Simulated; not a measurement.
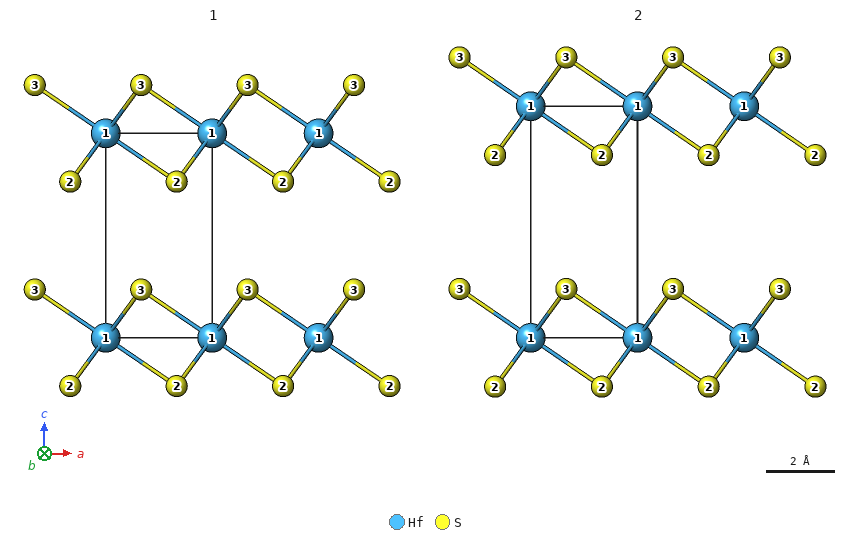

Two geometries of solid HfS2 (set up in P-3m1), drawn at one scale. One is the start of a relaxation, the other its converged end. Style: ball-and-stick. Shown: the cell of the calculation, repeated 2 × 1 × 1 with one cell outlined, along the b axis.

Theory: DFT PBE, scalar-relativistic, plane waves, PAW. Settings: plane-wave cutoff 420 eV; k-point mesh 12 × 12 × 6; occupations gaussian; smearing width 0.02 eV; no spin polarisation; cell and atoms relaxed; force threshold 0.005 eV/Å; at most 80 steps.

### Which of the two is the end point?

Structure 2 is the relaxed one. The energy falls by 24.4 meV per cell of the calculation in 9 accepted moves (11 points after the start). The largest force component goes from 0.22 to 0.001 eV/Å. Pressure: 1.85 GPa at the start and 0.00 GPa at the end. The SCF was repeated twice at an unchanged geometry on a basis and grid sized afresh for the cell, which shifted the energy by 1.9 meV per cell of the calculation at most. The largest moves relative to the cell, 0.17 Å, are those of S2 and S3. S2 goes along +c. Hf stays in place. The volume changes by +14.0 %, with a = b 3.640 → 3.651 Å (+0.3 %), c 6.056 → 6.857 Å (+13.2 %). Among the contacts that change: Hf1–S2 2.541 → 2.557 Å. The space group stays P-3m1 (No. 164). The run took 2.1 min on 1 thread of Intel(R) Xeon(R) Processor @ 2.70GHz (shared host), peak memory 0.48 GiB.

Limits of the set-up: without a dispersion correction the spacing of layers or molecules that only dispersion holds together is unreliable.
